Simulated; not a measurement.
Density-of-states calculation, with input and output: EuZn$_{2}$Ge$_{2}$ (part 2 of 2)

The same run, continued: EuZn$_{2}$Ge$_{2}$ (disordered cell, 15 atoms in the cell); DFT PBEsol, scalar-relativistic, plane waves, PAW, spin-polarised; cutoff 420 eV, 2×2×2 k-mesh, Gaussian smearing of 0.05 eV, collinear spins. The structure derives from a Materials Project entry. It belongs to a series of runs on one base structure; here: the glass on a finer mesh.

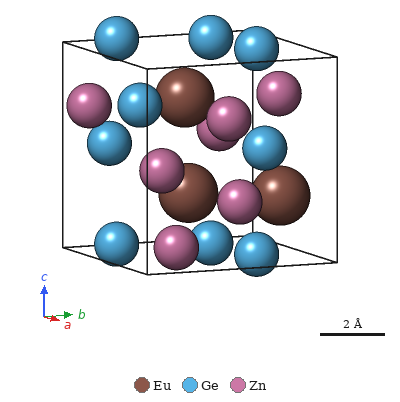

*The structure (spheres-only view of the cell of the calculation, seen slightly off an axis). An atom can appear more than once, as a periodic image.*

Output, continued
```
  k-point 2 ↑: bands = ["-29.1114", "-28.9982", "-28.9716", "-12.6484", "-12.6355", "-12.6200", "-12.6186", "-12.6092", "-12.3219", "-12.3058", "-12.2932", "-12.2852", "-12.2779", "-12.2448", "-12.2381", "-12.2196", "-12.2140", "-12.2083", "-12.1939", "-12.1934", "-12.1770", "-12.1681", "-12.1562", "-12.1457", "-12.1349", "-12.1336", "-12.1198", "-12.1049", "-12.1020", "-12.0899", "-12.0828", "-12.0815", "-12.0763", "-8.5949", "-8.1199", "-7.9483", "-7.8721", "-7.7988", "-7.7754", "-7.7255",
      "-7.7077", "-7.2991", "0.9723", "1.5640", "3.0847", "3.3576", "3.8291", "4.0267", "4.0961", "4.2227", "4.2997", "4.3496", "4.4641", "4.4922", "4.5101", "4.5320", "4.5837", "4.6194", "4.6666", "4.7389", "4.7686", "4.7922", "4.8241", "4.8389", "4.8695", "4.8916", "4.9215", "4.9348", "4.9403", "4.9889", "5.0177", "5.0412", "5.1217", "5.1536", "5.2391", "5.3025", "5.3728", "5.5390", "6.6051", "6.8858",
      "7.2209", "7.7106", "7.9502", "8.2497", "9.1827", "9.6039", "9.7182", "9.9300", "10.2542", "10.4848", "11.3138", "11.3861", "11.4009", "11.4413", "11.4820", "11.5119", "11.5178", "11.5409", "11.5626", "11.5769", "11.6231", "11.6299", "11.6471", "11.6632", "11.6731", "11.6837", "11.6943", "11.6987", "11.7165", "11.7569", "11.8000", "11.9419", "12.0977", "12.1767", "12.4001", "12.6222", "12.7858", "13.0180", "13.4927", "13.7623",
      "14.2379", "14.5319", "14.7635", "14.8291", "15.2494", "15.2937", "15.6112", "15.7592", "15.8228", "15.9814", "16.2794", "16.4052", "16.4717", "16.7590", "16.9650", "17.1079", "17.3608", "17.4437", "17.9251", "18.2595", "18.6691", "18.8159", "19.0529", "19.3610", "19.5704", "19.8979", "20.0514", "20.3651", "20.6523", "20.9991", "21.1033", "21.7239", "21.7688", "22.0090", "22.1730", "22.3397", "22.5154", "22.6292", "23.1922", "23.2383",
      "23.4749", "23.7921", "24.1802", "24.3244", "24.5446", "24.7010", "24.7702", "25.0767", "25.1838", "25.3110", "25.7092", "25.8718", "26.0381", "26.3837", "26.4695", "26.6579", "26.9525", "27.0698", "27.4002", "27.4288", "27.7006", "27.8049", "28.2596", "28.3648", "28.8778", "28.9928", "29.0796", "29.3048", "29.5212", "29.6886", "30.1389", "30.3972", "30.5319", "30.7847", "31.0530", "31.5487", "31.7807", "31.9382", "32.1078", "32.4011",
      "32.5171", "32.7077", "32.8100", "32.9282", "33.0196", "33.2094", "33.3682", "33.4075", "33.6927"]
  k-point 7 ↓: bands = ["-26.1062", "-26.0276", "-25.9931", "-12.6498", "-12.6367", "-12.6215", "-12.6198", "-12.6104", "-12.3221", "-12.3075", "-12.2943", "-12.2856", "-12.2777", "-12.2476", "-12.2403", "-12.2185", "-12.2165", "-12.2034", "-12.1950", "-12.1934", "-12.1745", "-12.1662", "-12.1601", "-12.1496", "-12.1413", "-12.1367", "-12.1233", "-12.1087", "-12.1066", "-12.0950", "-12.0874", "-12.0832", "-12.0783", "-6.0873", "-5.9077", "-5.7241", "-5.7176", "-5.6146", "-5.5936", "-5.5538",
      "-5.5366", "-5.3926", "1.2577", "2.3127", "2.6891", "2.9986", "3.6657", "4.0020", "4.0593", "4.1785", "4.2703", "4.3549", "4.4140", "4.4751", "4.4913", "4.5704", "4.5895", "4.6388", "4.6933", "4.7117", "4.7319", "4.7618", "4.7976", "4.8385", "4.8530", "4.8661", "4.9042", "4.9145", "4.9709", "4.9978", "5.0231", "5.0728", "5.0968", "5.1222", "5.1836", "5.2164", "5.2532", "5.3782", "5.8887", "6.6807",
      "8.9350", "9.2377", "9.5256", "9.8323", "9.9864", "10.3169", "10.4367", "10.6293", "11.0059", "11.2050", "11.3461", "11.4609", "11.5851", "11.7945", "12.0875", "12.2053", "12.3778", "12.7568", "13.1390", "13.4135", "14.0773", "14.1250", "14.3746", "14.8918", "15.1932", "15.4628", "15.5285", "15.7011", "15.7344", "15.8060", "15.8580", "15.9217", "15.9814", "15.9966", "16.0281", "16.1404", "16.1485", "16.1660", "16.2555", "16.3122",
      "16.3291", "16.3563", "16.3851", "16.3978", "16.4421", "16.4836", "16.5516", "16.6908", "16.7623", "16.8757", "17.0472", "17.1867", "17.2029", "17.4823", "17.6033", "18.0441", "18.2438", "18.3818", "18.3837", "18.7026", "19.1629", "19.8406", "20.0524", "20.0955", "20.4782", "20.6862", "21.0939", "21.4890", "21.6429", "21.7327", "21.8362", "22.0074", "22.1057", "22.3949", "22.7566", "22.9186", "22.9941", "23.5816", "23.7896", "24.3872",
      "24.6015", "24.7239", "24.9158", "25.0874", "25.4273", "25.4701", "25.7039", "25.7938", "25.9834", "26.1172", "26.2721", "26.4825", "26.6781", "26.6887", "27.0159", "27.4503", "27.5977", "27.9156", "28.0753", "28.1928", "28.3028", "28.5526", "28.6457", "28.6686", "28.9433", "29.1549", "29.3747", "29.6038", "29.6882", "30.0284", "30.2124", "30.5079", "30.5559", "31.2201", "31.2737", "31.4962", "31.6138", "31.7716", "31.9909", "32.1301",
      "32.4527", "32.4851", "32.6156", "32.7506", "32.8702", "32.9012", "32.9566", "33.0854", "33.1765"]
--- Löwdin populations: 15 sites ---
  site symbol       q [e]    m [muB]
     0     Eu     17.7309     6.9757
     1     Eu     17.6782     7.0511
     2     Eu     17.6650     6.9591
     3     Ge     14.6557    -0.0211
     4     Ge     14.7073    -0.0418
     5     Ge     14.5617    -0.0014
     6     Ge     14.3182     0.0021
     7     Ge     14.3823    -0.0136
     8     Ge     14.2952    -0.0293
     9     Zn     10.9434    -0.0204
    10     Zn     10.9108    -0.0132
    11     Zn     10.8814    -0.0112
    12     Zn     10.8702    -0.0041
    13     Zn     10.9643     0.0088
    14     Zn     10.9707    -0.0116
  spilling = 0.007076 (of n_electrons = 207.000000)
--- Bader charges: 15 sites ---
  site symbol  charge [e]  shift [e]    m [muB]
     0     Eu      0.9995     0.0000     6.7948
     1     Eu      0.8925     0.0000     6.8924
     2     Eu      1.0337     0.0000     6.7876
     3     Ge     -0.5641     0.0015     0.0323
     4     Ge     -0.5823     0.0019     0.0200
     5     Ge     -0.1026     0.0015    -0.0007
     6     Ge     -0.4494     0.0005     0.0640
     7     Ge     -0.4201     0.0002     0.0433
     8     Ge     -0.4223     0.0003     0.0295
     9     Zn     -0.1672     0.0013     0.0485
    10     Zn     -0.1763     0.0013     0.0577
    11     Zn     -0.0411     0.0005     0.0333
    12     Zn      0.0549     0.0011     0.0033
    13     Zn      0.0191     0.0010     0.0335
    14     Zn     -0.0742     0.0008     0.0475
  estimated error of the sums over rays = 8.2e-4 e
--- Occupation matrices: 3 shells (Löwdin-built; ε = 2.00e-2, provisional) ---
  Eu0 f_4F: site group C1 (1)
  Eu0 f_4F up     Tr n = 6.6967  λ = 0.912 0.939 0.947 0.956 0.971 0.985 0.986  [z(x2-y2) 0.65 A(1.00) | 6× yz2 0.17 A(1.00)]
  Eu0 f_4F dn     Tr n = 0.0493  λ = 0.004 0.006 0.006 0.007 0.007 0.008 0.011  [7× z3 0.14 A(1.00)]
  Eu1 f_4F: site group C1 (1)
  Eu1 f_4F up     Tr n = 6.7248  λ = 0.927 0.939 0.954 0.966 0.973 0.982 0.983  [7× z3 0.14 A(1.00)]
  Eu1 f_4F dn     Tr n = 0.0506  λ = 0.004 0.005 0.006 0.007 0.009 0.009 0.010  [7× z3 0.14 A(1.00)]
  Eu2 f_4F: site group C1 (1)
  Eu2 f_4F up     Tr n = 6.7030  λ = 0.926 0.933 0.942 0.956 0.976 0.983 0.988  [4× yz2 0.25 A(1.00) | 3× x(x2-3y2) 0.33 A(1.00)]
  Eu2 f_4F dn     Tr n = 0.0455  λ = 0.004 0.005 0.006 0.006 0.007 0.008 0.009  [7× z3 0.14 A(1.00)]
  Tr n, λ and their labels are of the run-group-symmetrised matrices; stabiliser: 1 of 2 elements of G0×{1,Θ} (closed), max defect 8.3e-16 at τ = 4.2e-3
```

File bader_charges.tsv
```
# site	symbol	x_ang	y_ang	z_ang	partial_charge_e	electrons	volume_ang3	relative_density_drop	shared_charge_e	partial_wave_shift_e	spin_moment_mub
# quadrature_error_electrons = 8.2e-4
0	Eu	2.7221	-0.2537	1.6439	0.99948	62.00052	19.11	-	0.99948	0.00000	6.79481
1	Eu	2.6769	3.1290	1.9097	0.89246	62.10754	19.19	-	0.89246	0.00000	6.89243
2	Eu	2.7877	2.9571	4.9634	1.03367	61.96633	19.38	-	1.03367	0.00000	6.78759
3	Ge	4.5596	4.9258	3.4734	-0.56414	32.56414	20.84	-	-0.56414	0.00149	0.03226
4	Ge	0.8466	1.2264	3.3575	-0.58234	32.58234	21.01	-	-0.58234	0.00191	0.01995
5	Ge	5.3297	6.8201	5.2158	-0.10263	32.10263	18.29	-	-0.10263	0.00152	-0.00073
6	Ge	0.8767	1.4627	0.1403	-0.44943	32.44943	21.75	-	-0.44943	0.00049	0.06397
7	Ge	7.2982	4.7579	-0.0322	-0.42009	32.42009	21.93	-	-0.42009	0.00020	0.04334
8	Ge	4.6911	4.5879	6.6757	-0.42229	32.42229	21.13	-	-0.42229	0.00032	0.02946
9	Zn	4.7898	1.2828	2.9978	-0.16718	30.16718	16.79	-	-0.16718	0.00128	0.04852
10	Zn	4.7960	1.7759	0.5283	-0.17629	30.17629	16.77	-	-0.17629	0.00130	0.05771
11	Zn	2.5541	6.3086	4.8658	-0.04108	30.04108	17.17	-	-0.04108	0.00046	0.03334
12	Zn	6.0306	3.0383	4.7079	0.05492	29.94508	14.61	-	0.05492	0.00106	0.00330
13	Zn	6.1136	3.3742	2.0600	0.01912	29.98088	14.70	-	0.01912	0.00102	0.03354
14	Zn	0.6866	5.0852	3.5803	-0.07419	30.07419	16.78	-	-0.07419	0.00081	0.04751
```

File populations.tsv
```
# site	symbol	l	j	q_up	q_dn
# orbitals = lowdin
# n_electrons = 207.000000
# spilling = 0.007076
# projection_atom_Eu: [Kr 4d10] 4f7 5s2 5p6 5d0 6s2
0	Eu	0_5S	-	0.958240	0.960298
0	Eu	0_6S	-	0.290548	0.261192
0	Eu	1_5P	-	2.977324	2.964677
0	Eu	2_5D	-	1.430511	1.142090
0	Eu	3_4F	-	6.696665	0.049322
1	Eu	0_5S	-	0.947877	0.948360
1	Eu	0_6S	-	0.303321	0.270394
1	Eu	1_5P	-	2.969066	2.948895
1	Eu	2_5D	-	1.419595	1.095327
1	Eu	3_4F	-	6.724772	0.050584
2	Eu	0_5S	-	0.958888	0.961405
2	Eu	0_6S	-	0.274355	0.247285
2	Eu	1_5P	-	2.979368	2.968872
2	Eu	2_5D	-	1.396437	1.129833
2	Eu	3_4F	-	6.703003	0.045517
3	Ge	0_4S	-	0.758597	0.767048
3	Ge	1_4P	-	1.559990	1.572835
3	Ge	2_3D	-	4.998685	4.998528
4	Ge	0_4S	-	0.766714	0.775627
4	Ge	1_4P	-	1.567249	1.600339
4	Ge	2_3D	-	4.998775	4.998597
5	Ge	0_4S	-	0.833327	0.839420
5	Ge	1_4P	-	1.447725	1.443018
5	Ge	2_3D	-	4.999106	4.999112
6	Ge	0_4S	-	0.769009	0.775467
6	Ge	1_4P	-	1.392266	1.383906
6	Ge	2_3D	-	4.998873	4.998689
7	Ge	0_4S	-	0.769713	0.779399
7	Ge	1_4P	-	1.415654	1.419664
7	Ge	2_3D	-	4.999015	4.998876
8	Ge	0_4S	-	0.742700	0.753148
8	Ge	1_4P	-	1.391518	1.410514
8	Ge	2_3D	-	4.998748	4.998595
9	Zn	0_4S	-	0.490383	0.512585
9	Zn	2_3D	-	4.971138	4.969314
10	Zn	0_4S	-	0.478890	0.494178
10	Zn	2_3D	-	4.969894	4.967832
11	Zn	0_4S	-	0.457436	0.469155
11	Zn	2_3D	-	4.977640	4.977134
12	Zn	0_4S	-	0.458135	0.463621
12	Zn	2_3D	-	4.974923	4.973548
13	Zn	0_4S	-	0.512452	0.503640
13	Zn	2_3D	-	4.974092	4.974109
14	Zn	0_4S	-	0.502573	0.515181
14	Zn	2_3D	-	4.976972	4.975961
```

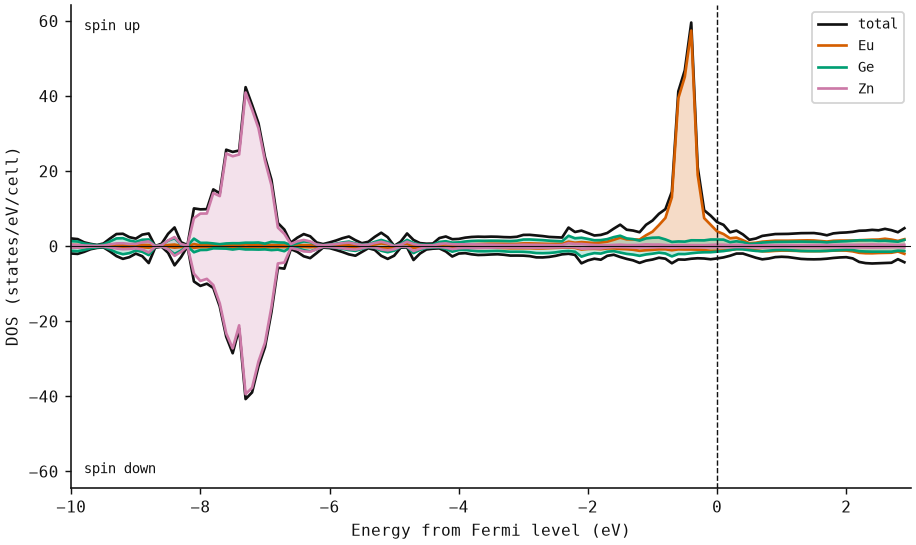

*Density of states (projected on Löwdin-orthogonalised atomic shells), with energies from the Fermi level.*

There are states at the Fermi level: a metal at this level of theory.

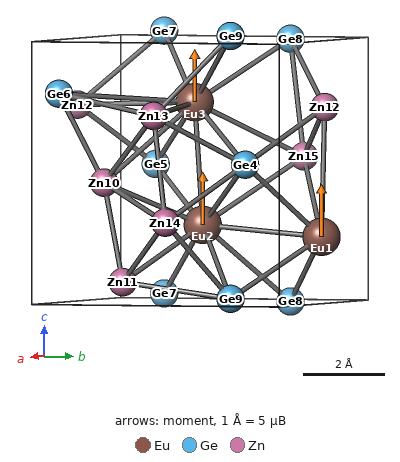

*Magnetic moments of the sites as orange arrows (ball-and-stick view of the cell of the calculation, seen at an oblique angle; atoms are numbered from 1 in the order of the input); small moments hardly show. The run is collinear, so the axis drawn is arbitrary.*

Site moments: Eu2 (6.66 μB); Eu3 (6.63 μB); Eu1 (6.62 μB). They are counted near the atoms and needn't add up to the moment of the cell.

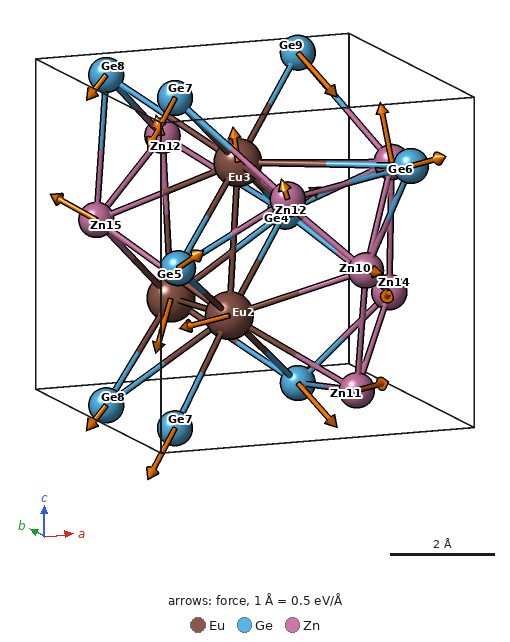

*Forces on the atoms as orange arrows (ball-and-stick view of the cell of the calculation, seen slightly off an axis; atoms are numbered from 1 in the order of the input).*

The largest act on Ge7 (0.64 eV/Å); Ge9 (0.60 eV/Å); Zn13 (0.60 eV/Å); Zn15 (0.58 eV/Å), among others. The geometry is not a stationary point of this energy.

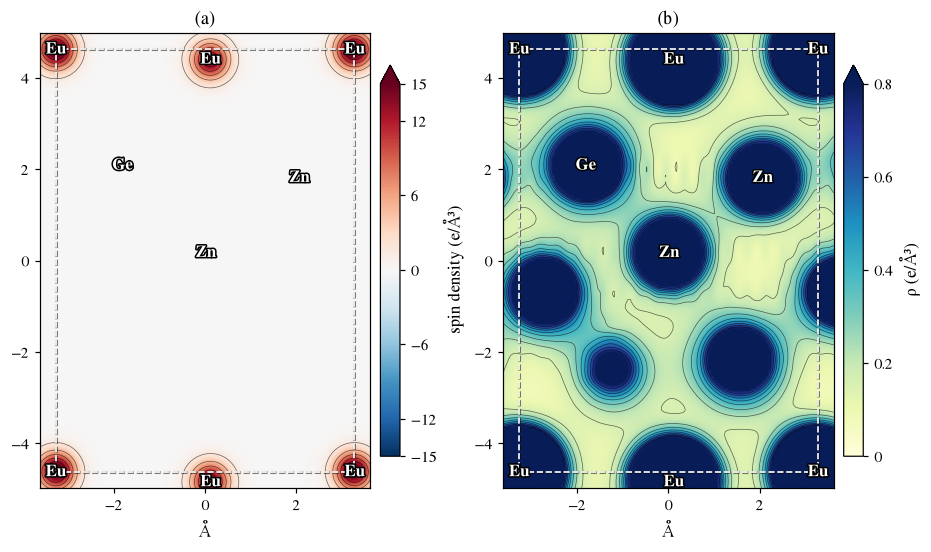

*(a) magnetisation density (up minus down); (b) valence pseudo-density on the (101) plane of the calculation cell.*

The section cuts through Eu, Ge and Zn sites. Eu–Ge (2.94 Å): ρ at the midpoint is about 0.21 e/Å³. Away from the nuclei the density in this plane falls to 0.08 e/Å³ at its lowest. The cell of the calculation (15 atoms) carries 20.9 μB net. The fields are those of the smooth PAW valence density.

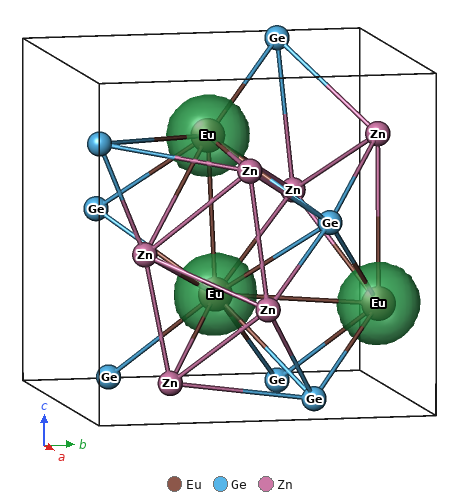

*Isosurfaces of the spin density at +0.5 (green) and −0.5 e/Å³ (red), seen slightly off an axis. Sticks mark near contacts. The outline is the calculation cell.*

The cell of the calculation (15 atoms) carries 20.9 μB net. Only one sign reaches the isovalue.

This output came from the following input.

Input file
```yaml
crystal:
  lattice:
    - [6.5379344094, 0.0, 0.0]
    - [0.0, 6.5379344094, 0.0]
    - [0.0, 0.0, 6.5379344094]
  atoms:
    - { symbol: Eu, position: [0.4163475264, -0.038807803, 0.2514370574], spin: 7.16 }
    - { symbol: Eu, position: [0.4094366188, 0.4785849763, 0.2920934191], spin: 7.17 }
    - { symbol: Eu, position: [0.426390966, 0.4523064017, 0.7591668087], spin: 7.2 }
    - { symbol: Ge, position: [0.6974116645, 0.7534163022, 0.5312629965] }
    - { symbol: Ge, position: [0.1294969377, 0.1875753072, 0.5135422709] }
    - { symbol: Ge, position: [0.815188799, 1.0431603918, 0.7977804425] }
    - { symbol: Ge, position: [0.1340930549, 0.2237309333, 0.0214638765] }
    - { symbol: Ge, position: [1.116290137, 0.727737472, -0.0049202001] }
    - { symbol: Ge, position: [0.7175168962, 0.7017338351, 1.0210782876] }
    - { symbol: Zn, position: [0.732622927, 0.1962078956, 0.4585238939] }
    - { symbol: Zn, position: [0.7335637105, 0.2716248425, 0.0808019549] }
    - { symbol: Zn, position: [0.3906509844, 0.964926232, 0.7442436491] }
    - { symbol: Zn, position: [0.9224064478, 0.4647127427, 0.7200879482] }
    - { symbol: Zn, position: [0.9350909451, 0.5161027984, 0.3150783752] }
    - { symbol: Zn, position: [0.1050177871, 0.7778017212, 0.547614976] }
basis:
  ecutwfc: 420
kpoints:
  mp_grid: { grid: [2, 2, 2] }
hamiltonian:
  xc: pbesol
scf:
  occupations: { method: gaussian, width: 0.05 }
  lower_state_search: "off"
  n_extra_bands: 105
output:
  forces: true
  stress: true
  eigenvalues: true
  populations: true
  hubbard: { sites: [{ species: Eu, l: f }] }
  dos: { projected: true, de: 0.05 }
  bader: true
  write_density: true
  write_potential: true
  elf: true
  volumetric_format: npy
magnetization:
  spin_polarized: true
checkpoint:
  read: start.run
  write: ck
  compress: false
  write_wavefunctions: false
  write_every: 100000
```

Command:
```bash
dft run input.yaml --threads 8 --pin off --max-ram 14336MiB --backend cpu --events-out ev --progress --plain --runs-dir out
```

Key numbers

| quantity | value |
| --- | --- |
| outcome | converged |
| electrons treated | 207 |
| free energy | −71201.3214 eV |
| Fermi energy | 12.091 eV |
| gap on the k-point mesh | none (metallic) |
| net moment of the cell | 20.89 μB |
| integrated absolute moment | 21.18 μB |
| pressure | 2.96 GPa |
| largest force (length of the vector) | 0.644 eV/Å |
| hardware | 8 threads of Arm Neoverse V1, 24 GiB of memory available, shared host |
| wall time | 39 s (CPU time 4.9 min) |
| peak memory | 2.2 GiB |

Remarks

The electronic state found may not be the lowest one.
